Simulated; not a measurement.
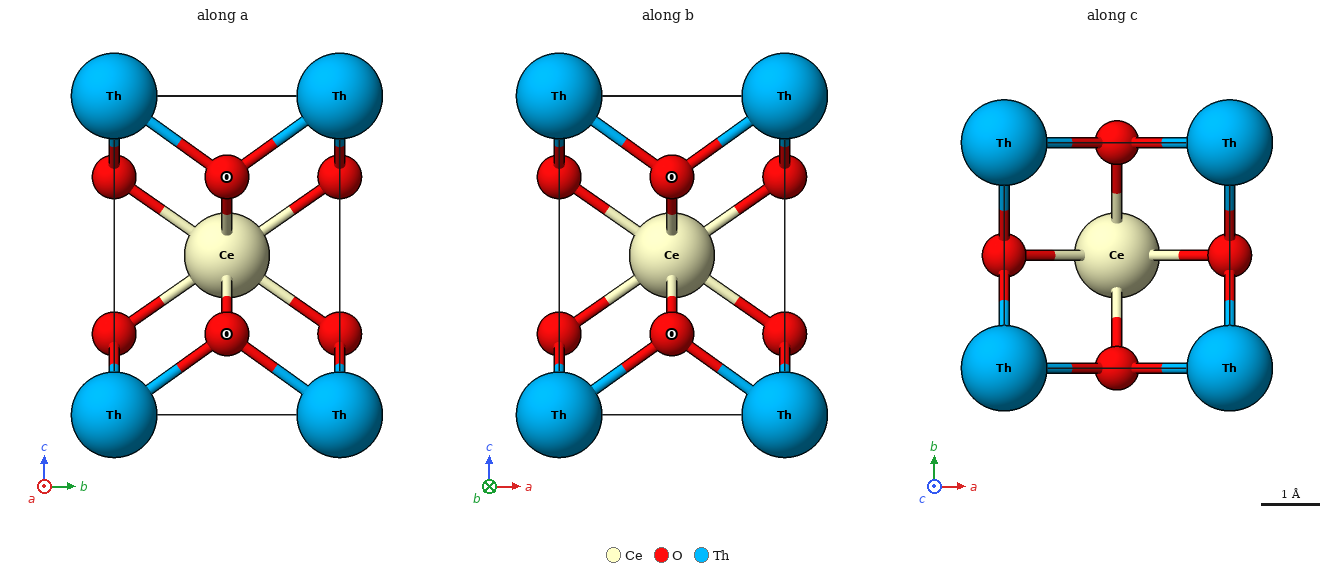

The crystal in a ball-and-stick representation, seen along the a axis, along the b axis and along the c axis. The edges of the conventional unit cell are marked.

The composition is CeThO4.

### What lies around Ce?

Eight O in a cubic arrangement at about 2.4 Å.

### What extended units do the bonds make?

The bonds build a three-dimensional framework.

The structure was taken from a structure listed in the Materials Project. It was relaxed at fixed volume with the program, DFT PBE, scalar-relativistic, plane waves, PAW.

Run time: the PBE fixed-volume relaxation behind this (6 atoms in its input) took 1.9 s of wall time on 8 threads of Arm Neoverse V2. The host was shared, and the program was a development build.
